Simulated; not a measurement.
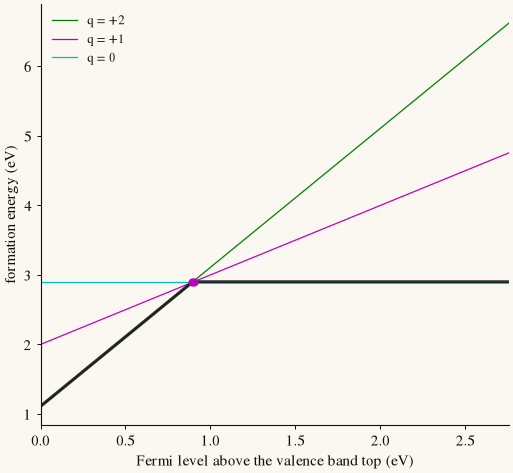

Calculation: charge states of a point defect in a periodic supercell, each relaxed, energies over the elements' standard states with the Fermi level at the host's valence band top, point-charge and potential alignment terms added, no band filling term, levels over that top; plane waves with PAW datasets; energies extrapolated to zero smearing. Level: PBE, allowed.

```json
{"setting": "host atoms in supercell", "value": "32"}
{"setting": "wave cutoff", "value": "420 eV"}
{"setting": "k mesh", "value": "2×2×2"}
{"setting": "occupations", "value": "Gaussian"}
{"setting": "smearing width", "value": "0.01 eV"}
{"setting": "k shift", "value": "(0.5, 0.5, 0.5) (mesh steps)"}
{"setting": "start displacement", "value": "0 Å"}
{"setting": "defect kind", "value": "substitution"}
{"setting": "removed element", "value": "Mg"}
{"setting": "added element", "value": "Sn"}
{"setting": "defect place", "value": "(0, 0, 0) (fraction of the host cell vector)"}
{"setting": "host gap", "value": "2.758 eV"}
{"setting": "static dielectric xx yy zz", "value": "(16.36, 16.36, 16.36)"}
```

Cell as given: a = 3.698 Å, b = 3.698 Å, c = 3.698 Å, α = 60.00°, β = 60.00°, γ = 60.00°; 2 atoms.

Caption: Formation energy of each charge state against the Fermi level for substitution (removed Mg, added Sn) in MgS. The thick line follows the lowest charge state; the axis spans the host's computed gap.

The stable charge changes at 0.89 eV (+2/+1) and 0.90 eV (+1/0) above the valence band top. The lowest state is +2 at the valence band top, 0 at mid-gap and 0 at the conduction band bottom, 2.76 eV higher. With the Fermi level at mid-gap the formation energy is 2.9 eV against the elements' standard states.

Note: charged cell in a neutralising background; coarse k mesh; fractional moment from partly filled bands; narrow smearing for a metal; potential alignment in doubt; small supercell; symmetry that the supercell leaves at the site kept.

Wall times with 32 atoms in the input: PBE single point, 6.3 s; PBE relaxation (3 runs), 22 to 43 s each. They ran on 4 threads of Arm Neoverse V1. Launch command: `dft run input.yaml --threads 4 --pin off --max-ram 6144MiB --backend cpu --events-out ev --progress --plain --runs-dir out`. This isn't a like-for-like benchmark. The machines were shared, and the program was a development build.
